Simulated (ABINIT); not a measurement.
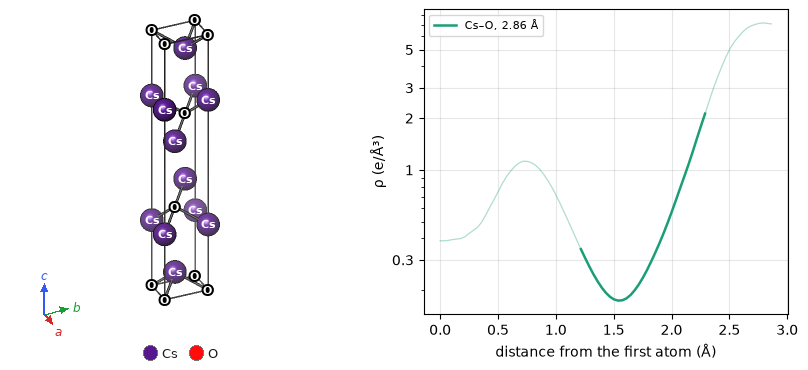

*Cs$_{2}$O. Valence pseudo-density along straight lines between neighbouring atoms. Thin, pale parts lie inside the atomic spheres. The structure is drawn too.*

Space group R-3m.

Computed with ABINIT 10.8.3, Kohn-Sham DFT of a periodic cell, PBE, JTH PAW PBE v2.0.

In a PAW calculation such maps are meaningful between the atoms, not at the nuclei.

The calculation's input:

```
pp_dirpath "./"
pseudos "Cs.GGA_PBE-JTH.xml, O.GGA_PBE-JTH.xml"

acell 3*1.0
rprim
     4.0213371932     2.3217201109    11.9619663689
    -4.0213371932     2.3217201109    11.9619663689
     0.0000000000    -4.6434402221    11.9619663689
ntypat 2
znucl 55 8
natom 3
typat 1 1 2
xred
     0.7440000000     0.7440000000     0.7440000000
     0.2560000000     0.2560000000     0.2560000000
     0.0000000000     0.0000000000     0.0000000000

ecut 23.0
pawecutdg 45.0

kptopt 1
ngkpt 7 7 7
nshiftk 1
shiftk 0.0 0.0 0.0

ixc 11

nband 16
occopt 3
tsmear 0.00183747

nstep 100
tolvrs 1.0e-9

iomode 3
prtwf 0
prteig 0
prtebands 0
prtden 1
prtvha 1
prtvclmb 1
prtpot 1
```

Run with:

```sh
abinit run.abi > log 2>&1
```

Below, planes, directions and counts refer to the conventional cell (a = 4.26 Å, b = 4.26 Å, c = 18.99 Å, α = 90.00°, β = 90.00°, γ = 120.00°).

**What can be read from the curves?**

Cs–O (2.86 Å): ρ is about 0.19 e/Å³ halfway.

The PBE single point behind this (3 atoms in its input) took 3.7 min of wall time on one thread of Arm Neoverse V1. The host was shared with other jobs.
